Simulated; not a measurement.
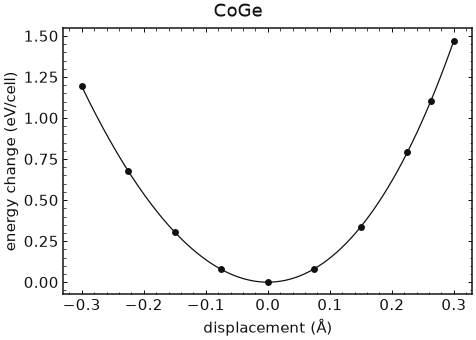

The plot gives the computed energy change against displacement for CoGe, space group P2_13 (No. 198).

The given structure:
```xyz
8
Lattice="4.5675 0.0000 0.0000 0.0000 4.5675 0.0000 0.0000 0.0000 4.5675" Properties=species:S:1:pos:R:3 pbc="T T T"
Co    0.6318    0.6318    0.6318
Co    1.6520    3.9358    2.9155
Co    2.9155    1.6520    3.9358
Co    3.9358    2.9155    1.6520
Ge    3.8370    3.8370    3.8370
Ge    3.0143    0.7306    1.5532
Ge    1.5532    3.0143    0.7306
Ge    0.7306    1.5532    3.0143
```

How it was computed, with an electronic-structure code: all atoms of one element of a crystal moved along a line, all else fixed, by plane-wave density functional theory with PAW datasets, free energies less that of the undisturbed cell, pressure positive in compression; scalar-relativistic. Level: PBEsol, no spin polarisation.

wave cutoff 420 eV; k mesh 10×10×10; occupations Gaussian; smearing width 0.15 eV; k shift (0, 0, 0) (mesh steps); start relaxed; moved element Ge; direction (0.5774, 0.5774, 0.5774) (Cartesian unit vector).

From this curve and the settings, what does the calculation give for the force along the direction (sum over moved atoms) and pressure at the same points?

The force along the direction (sum over moved atoms) falls from 7.9 eV/Å at displacement −0.3000 Å to −10.8 eV/Å at 0.3000 Å, and changes sign near 0.000 Å. The pressure goes from 7.254 GPa at displacement −0.3000 Å to 8.530 GPa at 0.3000 Å, not monotonically, with a low of 0.024 GPa at 0.0000 Å.

| displacement (Å) | force along the direction (sum over moved atoms) (eV/Å) | pressure (GPa) |
| --- | --- | --- |
| −0.3000 | 7.9 | 7.254 |
| −0.2250 | 5.9 | 4.148 |
| −0.1500 | 4.0 | 1.885 |
| −0.0750 | 2.0 | 0.497 |
| 0.0000 | 0.0 | 0.024 |
| 0.0750 | −2.2 | 0.516 |
| 0.1500 | −4.7 | 2.040 |
| 0.2250 | −7.5 | 4.677 |
| 0.2625 | −9.1 | 6.445 |
| 0.3000 | −10.8 | 8.530 |

Caveats: no spin polarisation, a magnetic state may lie lower.

Timing: 10 of the runs behind this (PBEsol single point; inputs of 8 atoms) took 26 to 36 s of wall time each (median 27 s), on 2 threads of Arm Neoverse V1 or Intel Xeon 6975P-C (Granite Rapids). Launch command: `dft run input.yaml --threads 2 --pin off --max-ram 5120MiB --backend cpu --events-out ev --progress --plain --runs-dir out`. The hosts were shared, so the times are rough. The program was a development build.
